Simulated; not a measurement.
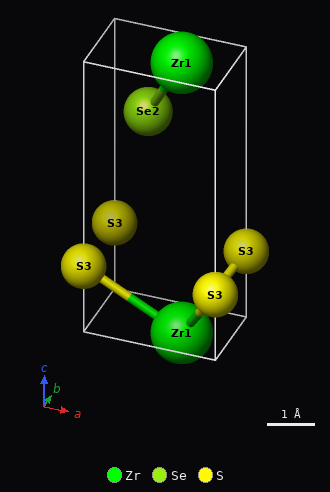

**Figure 1.** The structure as given in the input (ball-and-stick view of the cell of the calculation, seen slightly off an axis; atoms are numbered from 1 in the order of the input). Near neighbours in the crystal (not all of them lie inside the picture): Zr has 3 S at 2.56 Å and 3 Se at 2.69 Å; Se has 3 Zr at 2.69 Å; S has 3 Zr at 2.56 Å.

## Two runs on ZrSeS

System: ZrSeS (3 atoms in the cell).
Method of run A: DFT, PBE, plane waves, PAW, no spin polarisation.

The structure derives from a Materials Project entry. The geometry comes from this level: r2scan-rvv10 (a point of a series of strains). Text and figures count atoms from 1; the logs count them from 0 in places.

### Input, run A
```yaml
crystal:
  lattice:
    - [3.7307705634, 0.0, 0.0]
    - [-1.8653852817, 3.2309420836, 0.0]
    - [0.0, 0.0, 6.0270398197]
  atoms:
    - { symbol: Zr, position: [0.6666666667, 0.3333333333, 0.012778227] }
    - { symbol: Se, position: [0.3333333333, 0.6666666667, 0.744094355] }
    - { symbol: S, position: [0.0, 0.0, 0.2431274281] }
kpoints:
  mp_grid: { grid: [12, 12, 4] }
  band_path:
    path:
      - [0.0, 0.0, 0.0]
      - [0.5, 0.0, 0.0]
      - [0.3333333333, 0.3333333333, 0.0]
      - [0.0, 0.0, 0.5]
      - [0.5, 0.0, 0.5]
      - [0.3333333333, 0.3333333333, 0.5]
      - [0.0, 0.5, 0.5]
    npoints: 1
hamiltonian:
  xc: pbe
scf:
  occupations: { method: fermi_dirac, width: 0.02 }
  n_extra_bands: 4
output:
  forces: true
  stress: true
  eigenvalues: true
```

Launched with:
```bash
dft run input.yaml --threads 4 --pin off --max-ram 4608MiB --backend cpu --events-out ev --progress --plain --runs-dir out
```

Hardware: 4 threads of AMD EPYC (Zen 5), 32 GiB of memory available, shared host.

### Output, shortened to warnings, some set-up lines, iterations and results (run A)
```
Basis set: ecut = 420 eV, 1389 PW (Γ), exchange–correlation on 50×50×90 points (8 copies of the dense FFT grid, shifted against one another)
Symmetry: 6 space group operations
k-points: 69 of 576 (time reversal used)
Initial density: superposition of atomic densities (neutral atoms: chi_scale 0, normalization atom), corrected by the library's trained network
[...]
SCF iter   1: F=—  HF=-10559.336244 eV  |F-HF|=—  |Δ(HF+E_count)|=         —  Δρ=1.51e-3  dr2=3.28e-3  ethr=1.77e-3  ⟨swp⟩=6.0  Hψ=6436  notcnv=0
SCF iter   2: F=—  HF=-10559.335638 eV  |F-HF|=—  |Δ(HF+E_count)|=   6.06e-4  Δρ=7.78e-4  dr2=6.12e-4  ethr=9.65e-6  ⟨swp⟩=2.0  Hψ=2742  notcnv=0
SCF iter   3: F=—  HF=-10559.335715 eV  |F-HF|=—  |Δ(HF+E_count)|=   7.73e-5  Δρ=2.27e-4  dr2=5.39e-5  ethr=1.80e-6  ⟨swp⟩=2.0  Hψ=1867  notcnv=0
SCF iter   4: F=—  HF=-10559.335747 eV  |F-HF|=—  |Δ(HF+E_count)|=   3.20e-5  Δρ=9.12e-5  dr2=8.90e-6  ethr=1.59e-7  ⟨swp⟩=2.0  Hψ=2563  notcnv=0
SCF iter   5: F=—  HF=-10559.335747 eV  |F-HF|=—  |Δ(HF+E_count)|=   4.25e-7  Δρ=3.36e-5  dr2=1.32e-6  ethr=2.62e-8  ⟨swp⟩=2.0  Hψ=2553  notcnv=0
SCF iter   6: F=—  HF=-10559.335748 eV  |F-HF|=—  |Δ(HF+E_count)|=   4.35e-7  Δρ=1.17e-5  dr2=1.51e-7  ethr=3.87e-9  ⟨swp⟩=2.0  Hψ=1864  notcnv=0
SCF iter   7: F=-10559.335748 eV  HF=-10559.335748 eV  |F-HF|=1.32e-8  |Δ(HF+E_count)|=   1.37e-7  Δρ=3.58e-6  dr2=1.34e-8  ethr=2.94e-10  ⟨swp⟩=4.0  Hψ=4623  notcnv=0
SCF 1 converged in 7 iterations: F = -10559.335748 eV  dr2 = 1.34e-8
NSCF: frozen V_eff on 7 k-points
SCF converged after 7 iterations
Free energy (F): -10559.335748 eV
Harris-Foulkes:  -10559.335748 eV  (|F-HF|=1.32e-8)
Internal energy: -10559.335748 eV  (E = F + TS)
E sigma→0 (E₀):  -10559.335748 eV
Fermi energy:    8.315305 eV
--- Per-component energies (eV) ---
  E_band       = -534.057205
  E_kinetic    = 558.476771
  E_local      = -3839.202580  (includes V_loc(G=0)·N_el)
  E_nonlocal   = -489.698800
  E_hartree    = 1739.499545
  E_xc         = -364.065408
  E_vxc        = -377.859528  (∫ρ·V_xc dr)
  E_paw        = -5464.559435  (= ΣΔE_a)
  E_vpaw       = 135.228279  (= ΣTr[D̂ρ^β])
  E_aug_tail   = -0.000570  (compensation charges beyond the density's cutoff)
  E_ewald      = -2699.785271
  E_smearing   = -0.000000  (= −TS)
  E_closure    = -0.000000  (closes the sum)
  Σ components = -10559.335748   (vs F -10559.335748, Δ=0.00e0)
--- Forces (eV/Å), atoms counted from 1 ---
  atom   1  Zr     0.00000000    -0.00000000     0.10663647
  atom   2  Se     0.00000000     0.00000000    -0.12882629
  atom   3  S      0.00000000    -0.00000000     0.02215460
  max |Σ_I F_I| component: 3.52e-5 eV/Å
--- Stress (GPa, compression-positive) ---
        0.980916       0.000000       0.000000
        0.000000       0.980916       0.000000
        0.000000       0.000000       2.150961
  P = ⅓ Tr σ = 1.3709 GPa (13.709 kbar)
```

The input of run B differs as follows (lines with − go, lines with + come):
```diff
-  xc: pbe
+  xc: r2scan
-  occupations: { method: fermi_dirac, width: 0.02 }
+  occupations: { method: fixed }
```

What does this change do to the results?

The total energies belong to different methods, so their difference says nothing on which is more stable or more accurate. The gap on the mesh goes from 0.61 to 0.93 eV. The pressure goes from 1.37 to 0.90 GPa. The largest force goes from 0.129 to 0.039 eV/Å. The functional changes from PBE to r2SCAN. The number of SCF iterations is the same. The default cutoff goes from 420 to 500 eV with the change. The plane waves at Γ go from 1389 to 1809.

### Output, shortened to warnings, some set-up lines, iterations and results (run B)
```
Basis set: ecut = 500 eV, 1809 PW (Γ), exchange–correlation on 120×120×180 points (64 copies of the dense FFT grid, shifted against one another)
Symmetry: 6 space group operations
k-points: 69 of 576 (time reversal used)
Initial density: superposition of atomic densities (neutral atoms: chi_scale 0, normalization atom), corrected by the library's trained network
[...]
SCF iter   1: F=—  HF=-10584.017928 eV  |F-HF|=—  |Δ(HF+E_count)|=         —  Δρ=9.06e-3  dr2=1.59e-1  dr2_τ=2.80e-2  ethr=1.77e-3  ⟨swp⟩=5.0  Hψ=5834  notcnv=0  defer=134
SCF iter   2: F=—  HF=-10584.020895 eV  |F-HF|=—  |Δ(HF+E_count)|=   2.97e-3  Δρ=3.39e-3  dr2=9.94e-3  dr2_τ=2.62e-3  ethr=4.68e-4  ⟨swp⟩=2.9  Hψ=2852  notcnv=0  defer=137
SCF iter   3: F=—  HF=-10584.021139 eV  |F-HF|=—  |Δ(HF+E_count)|=   2.43e-4  Δρ=1.52e-3  dr2=1.21e-3  dr2_τ=7.51e-5  ethr=2.92e-5  ⟨swp⟩=2.3  Hψ=2736  notcnv=0  defer=138
SCF iter   4: F=—  HF=-10584.021447 eV  |F-HF|=—  |Δ(HF+E_count)|=   3.08e-4  Δρ=4.80e-4  dr2=1.34e-4  dr2_τ=6.93e-6  ethr=3.57e-6  ⟨swp⟩=2.6  Hψ=2023  notcnv=0  defer=138
SCF iter   5: F=—  HF=-10584.021482 eV  |F-HF|=—  |Δ(HF+E_count)|=   3.58e-5  Δρ=9.77e-5  dr2=9.16e-6  dr2_τ=8.73e-7  ethr=3.93e-7  ⟨swp⟩=3.0  Hψ=2597  notcnv=0  defer=2
SCF iter   6: F=—  HF=-10584.021487 eV  |F-HF|=—  |Δ(HF+E_count)|=   4.54e-6  Δρ=3.32e-5  dr2=9.75e-7  dr2_τ=7.55e-8  ethr=2.69e-8  ⟨swp⟩=2.0  Hψ=1858  notcnv=0
SCF iter   7: F=-10584.021488 eV  HF=-10584.021488 eV  |F-HF|=1.47e-8  |Δ(HF+E_count)|=   5.60e-7  Δρ=7.67e-6  dr2=5.22e-8  dr2_τ=3.19e-9  ethr=2.94e-10  ⟨swp⟩=5.1  Hψ=7247  …
SCF 1 converged in 7 iterations: F = -10584.021488 eV  dr2 = 5.22e-8
NSCF: frozen V_eff on 7 k-points
SCF converged after 7 iterations
Free energy (F): -10584.021488 eV
Harris-Foulkes:  -10584.021488 eV  (|F-HF|=1.47e-8)
Internal energy: -10584.021488 eV  (E = F + TS)
E sigma→0 (E₀):  -10584.021488 eV
Fermi energy:    7.778247 eV
--- Per-component energies (eV) ---
  E_band       = -560.398144
  E_kinetic    = 557.822020
  E_local      = -3836.941915  (includes V_loc(G=0)·N_el)
  E_nonlocal   = -490.237399
  E_hartree    = 1738.465261
  E_xc         = -347.076871
  E_vxc        = -412.649005  (∫ρ·V_xc dr)
  E_paw        = -5504.227835  (= ΣΔE_a)
  E_vpaw       = 122.790298  (= ΣTr[D̂ρ^β])
  E_aug_tail   = -0.000199  (compensation charges beyond the density's cutoff)
  E_vtau       = 21.886947  (kinetic-family band-sum trace: ∫τ·v_τ [+ j·A + Jᵃ·Aᵃ] dr)
  E_ewald      = -2699.785271
  E_core_change = -2.039279  (= ΣΔE_core)
  E_smearing   = -0.000000  (= −TS)
  E_closure    = -0.000000  (closes the sum)
  Σ components = -10584.021488   (vs F -10584.021488, Δ=0.00e0)
--- Forces (eV/Å), atoms counted from 1 ---
  atom   1  Zr     0.00000000    -0.00000000     0.00106257
  atom   2  Se     0.00000000     0.00000000     0.03759092
  atom   3  S      0.00000000    -0.00000000    -0.03879589
  max |Σ_I F_I| component: 1.42e-4 eV/Å
--- Stress (GPa, compression-positive) ---
        0.893342       0.000000       0.000000
        0.000000       0.893342       0.000000
        0.000000       0.000000       0.912751
  P = ⅓ Tr σ = 0.8998 GPa (8.998 kbar)
```

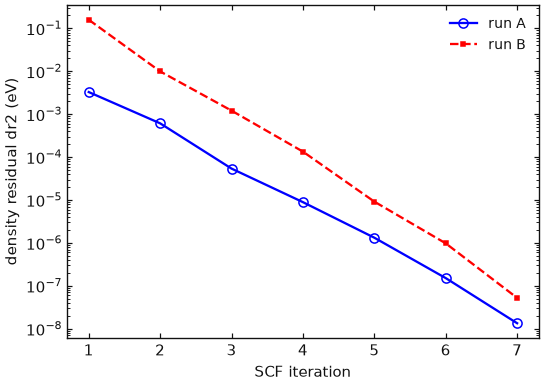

**Figure 2.** Convergence of the two runs: density residual dr2 against the SCF iteration. Run A takes 7 iterations in all, and run B takes 7.

### The two runs side by side

| quantity | run A | run B |
| --- | --- | --- |
| outcome | converged | converged |
| free energy per atom (eV) | −3519.7786 | −3528.0072 |
| gap on the mesh (eV) | 0.61 | 0.93 |
| pressure (GPa) | 1.37 | 0.90 |
| largest force (eV/Å) | 0.129 | 0.039 |
| SCF iterations | 7 | 7 |
| irreducible k-points | 69 | 69 |
| plane waves at Γ | 1389 | 1809 |
| wall time (shared host) | 1.4 s | 2.8 s |
